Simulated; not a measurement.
MnGa$_{6}$

Space group Cmcm; computed without spin polarisation. The cell comes from a database of computed structures, not from a measurement.

Input

```
crystal:
  lattice:
    - [3.80149, -3.279966, 0.0]
    - [3.80149, 3.279966, 0.0]
    - [0.0, 0.0, 8.911217]
  atoms:
    - { symbol: Mn, position: [0.55272, 0.44728, 0.25] }
    - { symbol: Mn, position: [0.44728, 0.55272, 0.75] }
    - { symbol: Ga, position: [0.673531, 0.673531, 0.5] }
    - { symbol: Ga, position: [0.673531, 0.673531, 0.0] }
    - { symbol: Ga, position: [0.326469, 0.326469, 0.5] }
    - { symbol: Ga, position: [0.326469, 0.326469, 0.0] }
    - { symbol: Ga, position: [0.868295, 0.131705, 0.400372] }
    - { symbol: Ga, position: [0.131705, 0.868295, 0.599628] }
    - { symbol: Ga, position: [0.868295, 0.131705, 0.099628] }
    - { symbol: Ga, position: [0.131705, 0.868295, 0.900372] }
    - { symbol: Ga, position: [0.400576, 0.958446, 0.25] }
    - { symbol: Ga, position: [0.958446, 0.400576, 0.75] }
    - { symbol: Ga, position: [0.599424, 0.041554, 0.75] }
    - { symbol: Ga, position: [0.041554, 0.599424, 0.25] }
basis:
  ecutwfc: 420
  fft_grid_basis: typed
kpoints:
  mp_grid: { grid: [8, 8, 4] }
hamiltonian:
  xc: pbe
  pseudopotentials: { kind: paw }
scf:
  occupations: { method: gaussian, width: 0.05 }
output:
  forces: true
  stress: true
  eigenvalues: true
  bader: true
  write_density: true
  volumetric_format: npy
  elf: true
```

Run with:

```sh
dft run input.yaml --threads 4 --pin off --max-ram 8192MiB --backend cpu --events-out ev --progress --plain --runs-dir out
```

The picture shows the conventional cell (a = 7.60 Å, b = 6.56 Å, c = 8.91 Å, α = 90.00°, β = 90.00°, γ = 90.00°).

Theory: DFT PBE, scalar-relativistic, plane waves, PAW.

What will a map of ρ − Σ ρ(atoms) show?

Answer. Ga–Mn (2.47 Å): Δρ is +0.07 e/Å³ at the midpoint. Ga–Ga (2.48 Å): Δρ is +0.06 e/Å³ at the midpoint. Over the whole cell, outside the masked cores, the largest gain, 0.07 e/Å³, lies 1.2 Å from a gallium nucleus, and the largest loss lies at the edge of the masked core of Ga. The rearranged charge, half the integral of |Δρ|, is about 0.18 e an atom. Bader charges: Mn −0.05 and Ga −0.03 to +0.07 e. Among metals such charges hang on how the charge between the atoms is shared out.

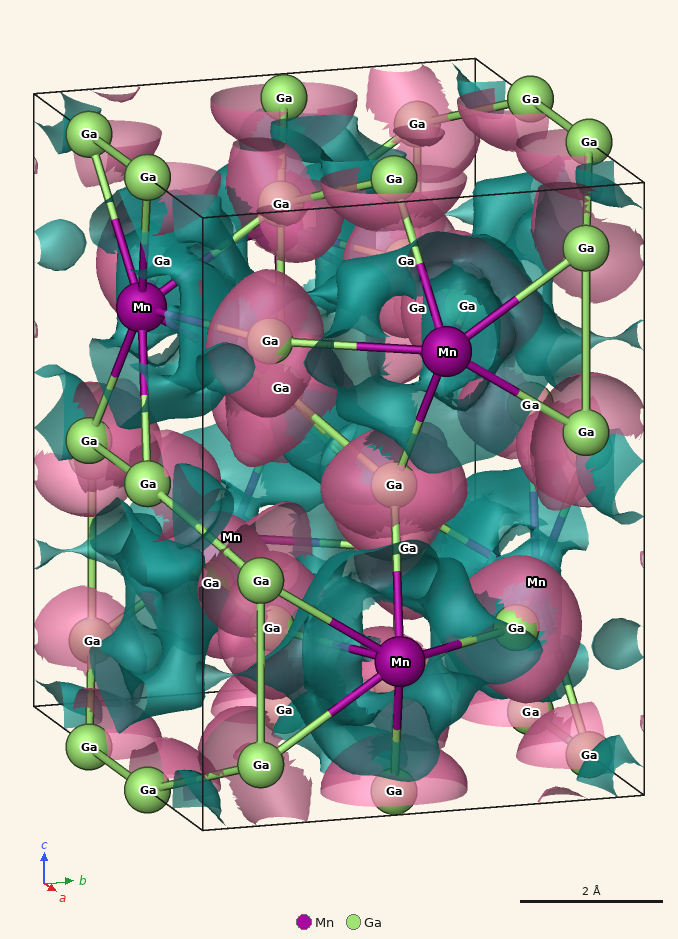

Computed deformation density: teal surfaces at +0.03 and pink ones at −0.03 e/Å³, in the conventional cell seen slightly off an axis (the regions close to the nuclei are left out).

Cores are masked to 0.9 Å (Mn) and 0.8 Å (Ga).

In a PAW calculation such maps are meaningful between the atoms, not at the nuclei.

The run behind this (14 atoms in its input) took 1.8 min of wall time on 4 threads of Arm Neoverse N1, with a peak memory of 1.5 GiB. The host was shared, so the time is rough. The program was a development build.
